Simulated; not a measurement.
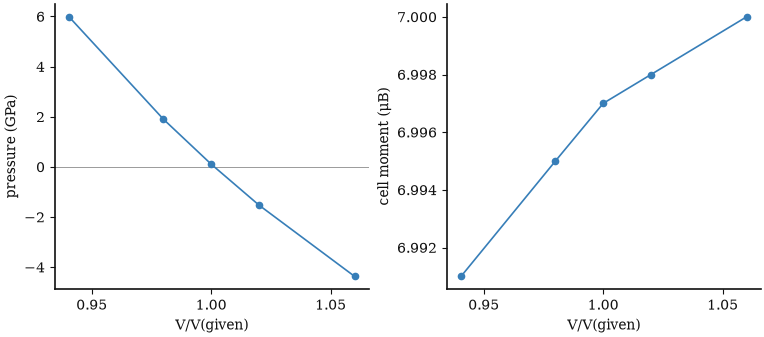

Computed with an electronic-structure code: periodic Kohn-Sham DFT of a crystal at fixed atoms, scaled to the stated factor times the given cell; pressure positive in compression. Level: r2SCAN, collinear spin. The state reached is ferromagnetic.

```json
{"setting": "method", "value": "all-electron LAPW"}
{"setting": "relativity", "value": "scalar"}
{"setting": "k mesh", "value": "12×12×12"}
{"setting": "occupations", "value": "Fermi–Dirac"}
{"setting": "smearing width", "value": "0.05 eV"}
{"setting": "basis error target", "value": "0.5 (meV/atom)"}
{"setting": "nucleus", "value": "Gaussian"}
```

Cell as given: a = 4.059 Å, b = 4.059 Å, c = 4.059 Å, α = 60.00°, β = 60.00°, γ = 60.00°; 2 atoms.

Figure. Pressure and cell moment against V/V(given) for GdP, space group Fm-3m (No. 225).

V(given) is 23.64 Å³/atom.

The pressure falls from 6.0 GPa at V/V(given) 0.941 to −4.4 GPa at 1.060, and changes sign near 1.001. The cell moment stays at about 6.996 μB. The volume at zero pressure from a fit of the pressures is 23.7 Å³/atom. The bulk modulus from that fit is 85.6 GPa.

Limits of the calculation: no spin-orbit coupling on heavy atoms; open f shell, the state may not be the lowest.

Timing: 5 timed runs behind this (inputs of 2 atoms) took 52 to 79 s of wall time each (median 54 s), on one thread (processor not recorded). The program was a development build.
